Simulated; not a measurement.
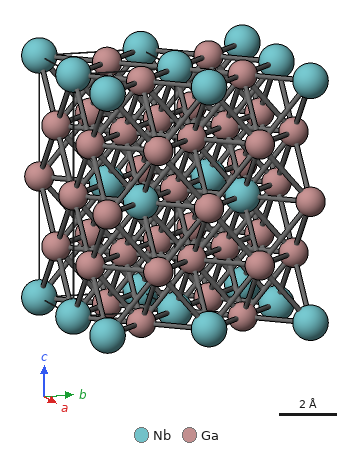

This is the input geometry for a relaxation of crystalline NbGa3 (set up in I4/mmm). Style: ball-and-stick. Shown: the conventional cell (2 times the calculation's cell), repeated 2 × 2 × 1 with one cell outlined, slightly off an axis. Lengths and directions refer to the drawn axes.

These are results of DFT PBE, scalar-relativistic, plane waves, PAW, not measurements.

The input:
```yaml
crystal:
  lattice:
    - [-1.89771521, 1.89771521, 4.3653698]
    - [1.89771521, -1.89771521, 4.3653698]
    - [1.89771521, 1.89771521, -4.3653698]
  atoms:
    - { symbol: Nb, position: [0.0, 0.0, 0.0] }
    - { symbol: Ga, position: [0.5, 0.5, 0.0] }
    - { symbol: Ga, position: [0.75, 0.25, 0.5] }
    - { symbol: Ga, position: [0.25, 0.75, 0.5] }
basis:
  ecutwfc: 420
kpoints:
  mp_grid: { grid: [18, 18, 18] }
hamiltonian:
  xc: pbe
scf:
  occupations: { method: gaussian, width: 0.1 }
output:
  forces: true
  stress: true
  eigenvalues: true
  write_density: true
  write_potential: true
  elf: true
  volumetric_format: npy
relax:
  adjacent_minimum: "off"
  f_tol: 0.01
  max_steps: 80
  cell: { stress_tol: 0.05 }
```

Command:
```bash
dft run input.yaml --threads 1 --pin off --max-ram 2560MiB --backend cpu --events-out ev --progress --plain --runs-dir out
```

Where does the relaxation end?

Answer. No atom moves by more than 0.005 Å relative to the cell. The drawn cell changes as follows: a = b 3.795 → 3.825 Å (+0.8 %), c 8.731 → 8.801 Å (+0.8 %); the volume changes by +2.4 %. Near-neighbour distances that change, for instance: Nb1–Ga3 2.892 → 2.915 Å, Ga2–Ga3 2.892 → 2.915 Å, Nb1–Ga2 2.684 → 2.705 Å, Ga3–Ga4 2.684 → 2.705 Å. The space group stays I4/mmm (No. 139). The energy falls by 13.8 meV per cell of the calculation in 3 accepted moves (4 points after the start). All forces vanish by symmetry, so only the cell relaxes. The pressure goes from 3.03 to 0.00 GPa. The SCF was repeated once at an unchanged geometry on a basis and grid sized afresh for the cell, which shifted the energy by 0.6 meV per cell of the calculation at most.

Step by step:

```json
{"step": "0", "E − E(0), meV/atom": "0.00", "pressure, GPa": "3.03", "volume, Å³/atom": "15.721", "note": ""}
{"step": "1", "E − E(0), meV/atom": "-1.54", "pressure, GPa": "-1.77", "volume, Å³/atom": "16.346", "note": ""}
{"step": "2", "E − E(0), meV/atom": "-3.30", "pressure, GPa": "-0.08", "volume, Å³/atom": "16.106", "note": ""}
{"step": "3", "E − E(0), meV/atom": "-3.31", "pressure, GPa": "0.00", "volume, Å³/atom": "16.095", "note": ""}
{"step": "4", "E − E(0), meV/atom": "-3.45", "pressure, GPa": "0.00", "volume, Å³/atom": "16.095", "note": "same geometry, new basis"}
```

Timing: the PBE cell relaxation behind this (4 atoms in its input) took 5.2 min (wall time) on one thread of Arm Neoverse V1, with a peak memory of 0.93 GiB. The host was shared, so the time is rough. The program was a development build.
